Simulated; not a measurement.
Given this structure:

```
Al Cu
1.0
     4.31777    0.00000    0.00000
     0.00000    5.31245    0.00000
     0.00000    0.00000    4.62093
Al Cu
2 6
Direct
  0.00000 0.00000 0.16576
  0.50000 0.50000 0.83424
  0.00000 0.50000 0.16697
  0.50000 0.00000 0.83303
  0.00000 0.25089 0.66490
  0.00000 0.74911 0.66490
  0.50000 0.24911 0.33510
  0.50000 0.75089 0.33510
```

### Before looking at a picture, describe the arrangement of atoms.

Formula: AlCu3. It takes space group Pmmn (No. 59) on a primitive orthorhombic lattice. With Z = 2, the cell contains 2 Al, 6 Cu. Around each Al lie twelve Cu in an anticuboctahedral arrangement at 2.65 to 2.67 Å. Cu is linked to eight Cu and four Al in an anticuboctahedral arrangement (2.64 to 2.67 Å to Cu, 2.65 to 2.67 Å to Al). The bonds build a three-dimensional framework.

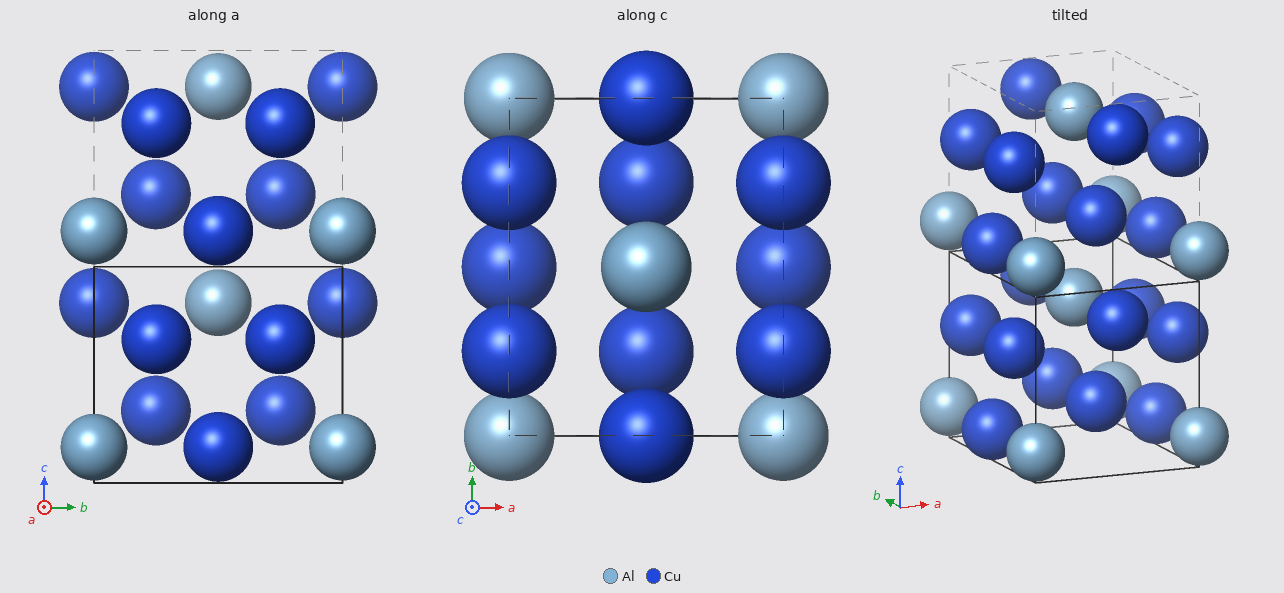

View along the a axis, along the c axis and slightly off an axis, drawn as a spheres-only model. The solid frame is a single conventional unit cell within a 1×1×2 block.

Provenance: a structure listed in the Materials Project. It was relaxed at fixed volume with the program, DFT PBE, scalar-relativistic, plane waves, PAW.

At this level of theory the run's own cell isn't at rest (stretched, at -7 GPa), so its distances can differ from those at equilibrium, the more so the softer the solid.

Cost: the PBE fixed-volume relaxation behind this (8 atoms in its input) needed 3.3 min (wall time) on one thread of Intel Xeon Platinum 8259CL (Skylake/Cascade Lake), with a peak memory of 1 GiB. Launch command: `dft run input.yaml --threads 1 --pin off --max-ram 2560MiB --backend cpu --events-out ev --progress --plain --runs-dir out`. The host was shared, so the time is rough. The program was a development build.
